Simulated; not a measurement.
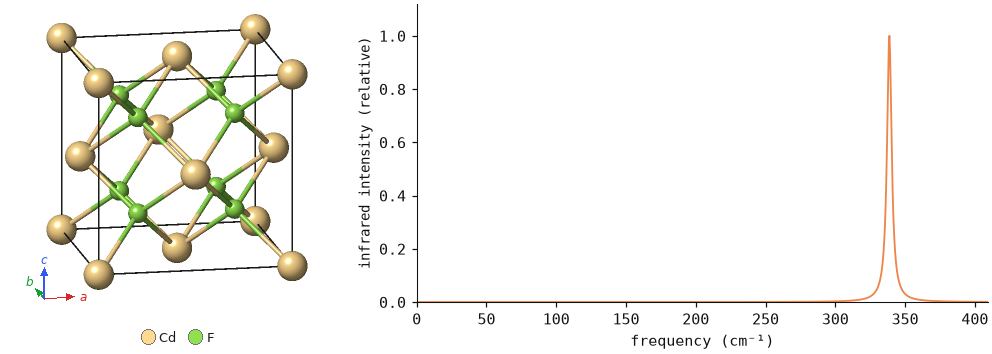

Plotted: infrared spectrum of the zone-centre phonons for CdF₂, space group Fm-3m (No. 225). Lines are broadened by Lorentzians of 4 cm⁻¹ full width; the spectrum is scaled to its strongest line. These are zero-field (TO) frequencies; inactive modes don't show. The conventional cell is drawn beside the plot.

Structure:
```
CELL_PARAMETERS angstrom
0.00000 2.53570 2.53570
2.53570 0.00000 2.53570
2.53570 2.53570 0.00000
ATOMIC_POSITIONS crystal
Cd 0.00000 0.00000 0.00000
F 0.25000 0.25000 0.25000
F 0.75000 0.75000 0.75000
```

Calculation: infrared-active and silent optical phonons at the zone centre of an insulator with atoms at rest in the given cell, intensity summed over the level, zero macroscopic field, imaginary frequencies are negative; PAW. Level: PBEsol, no spin polarisation.

| setting | value |
| --- | --- |
| wave cutoff | 420 eV |
| k mesh | 8×8×8 |
| occupations | fixed |
| pressure | 30 GPa |

### Which are the strongest infrared lines?

The strongest infrared line is at 338.7 cm⁻¹, the only infrared-active level.

Timing: the PBEsol phonon run behind this took 52 s (wall time) on one thread (processor not recorded). Launch command: `dft run input.yaml --threads 1 --pin off --max-ram 1228MiB --backend cpu --events-out ev --progress --plain --runs-dir out`. The program was a development build.
